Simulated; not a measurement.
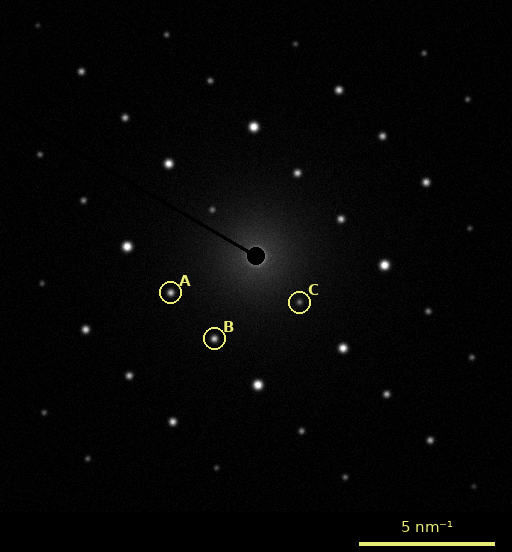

Computed electron diffraction pattern, 120 kV, single scattering only, B = 0.5 Å². The zone axis points towards the electron source and the pattern is seen from the source side.

The sample is YNi₅, space group P6/mmm (No. 191), a = 4.88 Å, c = 3.97 Å (hexagonal axes). Structure: the input geometry of an electronic-structure calculation (not necessarily at equilibrium).

```cif
data_structure
_symmetry_space_group_name_H-M 'P6/mmm'
_symmetry_Int_Tables_number 191
_cell_length_a 4.8830
_cell_length_b 4.8830
_cell_length_c 3.9670
_cell_angle_alpha 90.000
_cell_angle_beta 90.000
_cell_angle_gamma 120.000
_cell_volume 81.92
loop_
_atom_site_label
_atom_site_type_symbol
_atom_site_symmetry_multiplicity
_atom_site_Wyckoff_symbol
_atom_site_fract_x
_atom_site_fract_y
_atom_site_fract_z
_atom_site_occupancy
Ni1 Ni 2 c 0.33333 0.66667 0.00000 1
Y1 Y 1 a 0.00000 0.00000 0.00000 1
Ni2 Ni 3 g 0.50000 0.00000 0.50000 1
```

Spot A is indexed -1 1 1 and spot B -1 0 1.

Index the other marked spot.

C = −A + B = 0 -1 0 (d = 4.229 Å).

Which zone axis is this?

The cross product of A and B is parallel to [101]; every spot obeys hu + kv + lw = 0.

What are the spacings of A and B and the angle between them?

d(A) = 2.893 Å, d(B) = 2.893 Å, and the angle is 40.0°.

Timing: the run behind this (6 atoms in its input) took 32 s of wall time on 2 threads (processor not recorded). The program was a development build.
